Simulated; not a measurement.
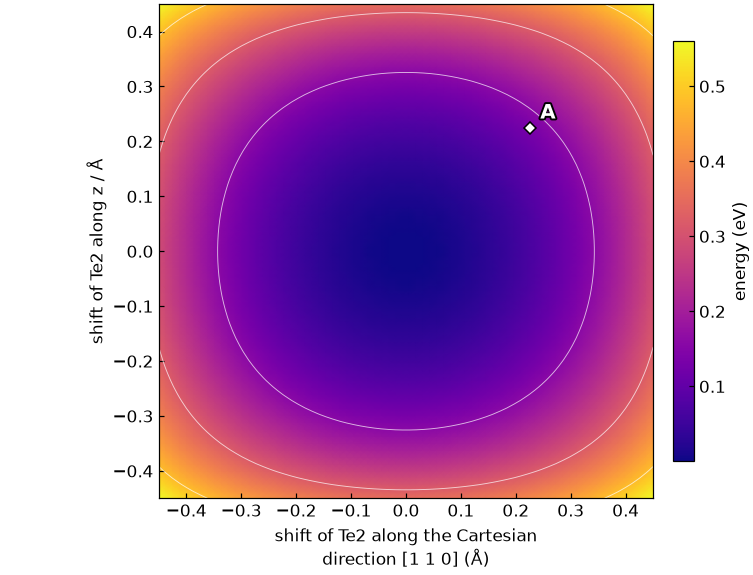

BaTe (Fm-3m, No. 225; 2 atoms in the cell). Atom Te2 is moved over a plane while all other atoms and the cell stay fixed (its periodic images move with it) (x, y and z along the cube axes). Coordinates scanned: (1) shift of Te2 along the Cartesian direction [1 1 0]; (2) shift of Te2 along z. The scan uses a 5 × 5 grid; 9 points were computed and 16 follow by symmetry. Points are written as (first, second). All energies are given in eV per cell relative to the lowest grid point. The reference cell is the one listed in the database, not relaxed at this level. Method: DFT LDA, scalar-relativistic, plane waves, PAW. Settings: cutoff 420 eV, k-mesh 8×8×8, gaussian smearing 0.05 eV, no spin polarisation.

In the figure: a smooth colour map with a few white contour lines, the point A. Between grid points the surface is interpolated.

> Is A at rest? If not, where is it pushed?

A, at (0.225 Å, 0.225 Å), is not a stationary point. The computed force is 0.87 eV/Å in the plane, pointing down and left in the picture (components −0.58 and −0.64 eV/Å).
